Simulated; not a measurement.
# WS2: what the fields show

Input

```
crystal:
  lattice:
    - [3.1832085602, 0.0, 0.0]
    - [-1.5916042801, 2.7567394786, 0.0]
    - [0.0, 0.0, 23.66876325]
  atoms:
    - { symbol: W, position: [0.33333333, 0.66666667, 0.63731754] }
    - { symbol: W, position: [0.66666667, 0.33333333, 0.36268246] }
    - { symbol: S, position: [0.33333333, 0.66666667, 0.29681611] }
    - { symbol: S, position: [0.66666667, 0.33333333, 0.57144183] }
    - { symbol: S, position: [0.33333333, 0.66666667, 0.42855817] }
    - { symbol: S, position: [0.66666667, 0.33333333, 0.70318389] }
basis:
  ecutwfc: 420
kpoints:
  mp_grid: { grid: [12, 12, 2] }
hamiltonian:
  xc: pbe
scf:
  occupations: { method: gaussian, width: 0.02 }
output:
  forces: true
  stress: true
  eigenvalues: true
  write_density: true
  write_potential: true
  elf: true
  volumetric_format: npy
relax:
  adjacent_minimum: "off"
  f_tol: 0.005
  max_steps: 80
  cell: { stress_tol: 0.05 }
```

Launched as:

```sh
dft run input.yaml --threads 1 --pin off --max-ram 2560MiB --backend cpu --events-out ev --progress --plain --runs-dir out
```

Below, planes, directions and counts refer to the conventional cell (a = 3.19 Å, b = 3.19 Å, c = 24.17 Å, α = 90.00°, β = 90.00°, γ = 120.00°).

The fields are those of the run's last geometry, not of the input's.

Space group P-3m1; a cell that goes back to a database of computed crystals (as listed there, or changed since), not necessarily the ambient phase.

Level of theory: DFT PBE, scalar-relativistic, plane waves, PAW.

In a PAW calculation such maps are meaningful between the atoms, not at the nuclei.

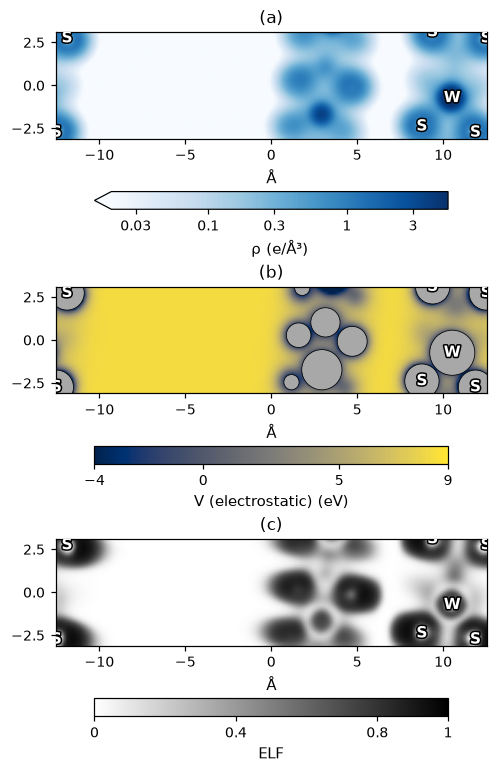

Figure 1. (a) valence pseudo-density; (b) electrostatic potential energy of an electron; (c) ELF on the (111) plane of the conventional cell. Grey discs cover the atomic cores in the potential map.

What does the map show?

The section cuts through W and S sites. Atoms just off the plane (W, 0.6 Å away and S, 0.5 Å away) can leave unmarked features too. W–S (2.42 Å): ρ at the midpoint is about 0.62 e/Å³; the ELF peaks at about 0.85 in the valence shell of S, 0.8 Å from its nucleus, and is about 0.50 at the midpoint. The density dies away to nearly zero in the voids. The features right at W lie inside the PAW spheres, where the map follows smoothed inner orbitals and isn't to be read closely. Outside the cores the potential energy rises away from the atoms and is highest about 2.6 Å from the nearest atoms; its zero is arbitrary.

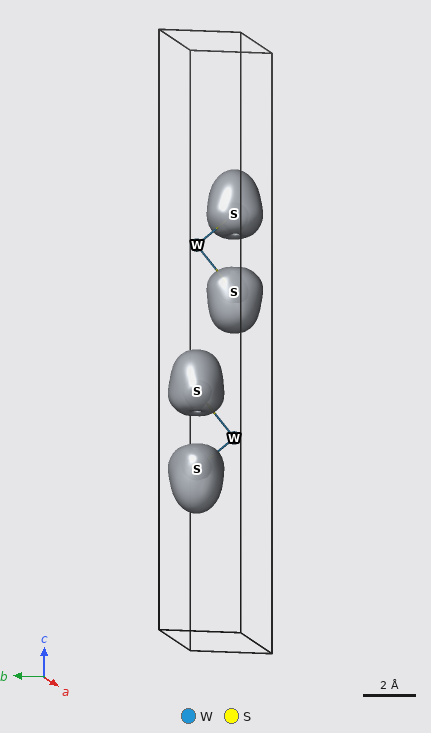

Figure 2. Isosurface of the electron localisation function at 0.7 (grey), seen at an oblique angle. Core shells and regions of very low density are left out. Sticks mark near contacts.

Describe the localisation domains.

At this value the surface marks out four regions wrapped around S (the valence shell of each), counted in one cell of 6 atoms. Regions shared between cells count once.

Does the calculation make it a metal, or give it a gap?

It is gapped, with a Kohn–Sham gap of 1.7 eV on the k-point mesh (the band edges may lie off the mesh, which would make the gap smaller).

Timing: the PBE cell relaxation behind this (6 atoms in its input) took 84 s of wall time on one thread of Intel Xeon 6975P-C (Granite Rapids), with a peak memory of 0.62 GiB. The host was shared with other jobs. The program was a development build.
